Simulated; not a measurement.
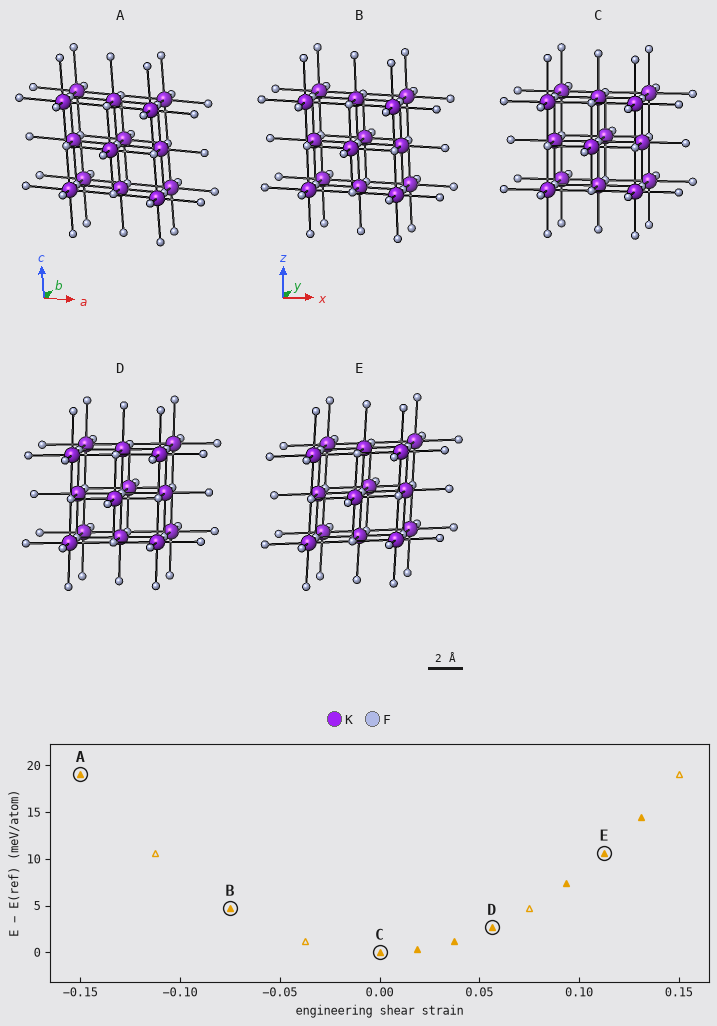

Energy scan for crystalline KF (Fm-3m), in which the cell is strained in shear in the xz plane, with the atoms kept at their fractional coordinates. x, y and z are the Cartesian axes of the input. The lettered frames are marked on the plot. Hollow markers are points alike by symmetry, not computed again. A ball-and-stick model of the conventional cell (4 times the calculation's cell), seen along the b axis, with a slight tilt. Lengths and directions refer to the drawn axes.

Computed with an electronic-structure code, DFT PBE, scalar-relativistic, plane waves, PAW. (plane-wave cutoff 420 eV; k-point mesh 8 × 8 × 8; occupations gaussian; smearing width 0.05 eV; no spin polarisation). Energies (free energies at the smearing named) are counted from the cell as listed in its source, which wasn't relaxed.

### Read off the main features of the energy profile.

The lowest computed point lies at the strain 0.00 (0.0 meV/atom). The unrelaxed reference is under a pressure of 1.3 GPa. The distortion takes the space group from Fm-3m to Immm. At the strain −0.15 the cell of the drawing goes a 5.347 → 5.362 Å, c 5.347 → 5.362 Å, β 90.0° → 98.6°.

Run times: 9 of the runs behind this (PBE single point; inputs of 2 atoms) took 1.4 to 3.3 s of wall time each (median 2.4 s), on one thread of Arm Neoverse V1. Launch command: `dft run input.yaml --threads 1 --pin off --max-ram 2560MiB --backend cpu --events-out ev --progress --plain --runs-dir out`. The hosts were shared, so the times are rough. The program was a development build.
